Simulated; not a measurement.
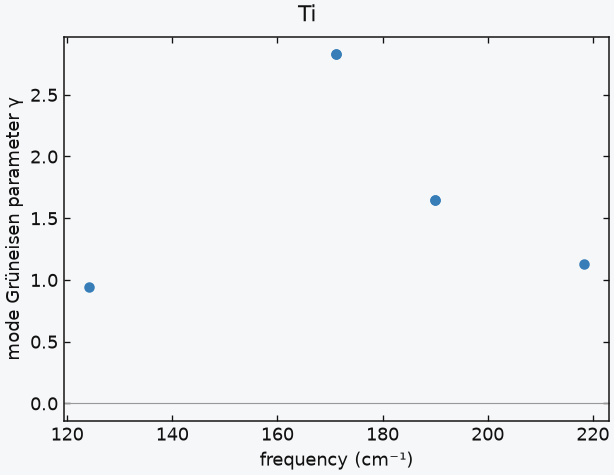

Plotted: mode Grüneisen parameters against frequency for Ti, space group P6/mmm (No. 191).

Structure:
```yaml
crystal:
  lattice:
    - [4.52351, 0.00000, 0.00000]
    - [-2.26176, 3.91748, 0.00000]
    - [0.00000, 0.00000, 2.79671]
  atoms:
    - { symbol: Ti, position: [0.00000, 0.00000, 0.00000] }
    - { symbol: Ti, position: [0.33333, 0.66667, 0.50000] }
    - { symbol: Ti, position: [0.66667, 0.33333, 0.50000] }
```

Computed with an electronic-structure code: mode Grüneisen parameters, minus d ln(frequency) over d ln(volume), from cells at 0.98 and 1.02 times the rest volume with shape and atoms relaxed, modes matched by rank; plane waves with PAW datasets, Γ-centred k mesh. Level: PBEsol, no spin polarisation.

wave cutoff 420 eV; k mesh 12×12×14; occupations Fermi–Dirac; smearing width 0.15 eV; phonon method linear response; q mesh 1×1×1.

> What range do the mode Grüneisen parameters cover, and does any mode soften under pressure?

They run from 0.94 to 2.83; none is negative, so every mode shown stiffens under compression.

Keep in mind: bands taken in; lies under the reference phase in this functional; metal sensitive to the k mesh.

Wall-clock times: PBEsol fixed-volume relaxation (2 runs, 3 atoms), 27 s each; PBEsol cell relaxation (3 atoms), 31 s; PBEsol phonon run (3 runs), 2.2 to 2.3 min each. They ran on one thread of Intel Xeon Platinum 8488C (Sapphire Rapids). This isn't a like-for-like benchmark. The hosts were shared with other jobs. The program was a development build.
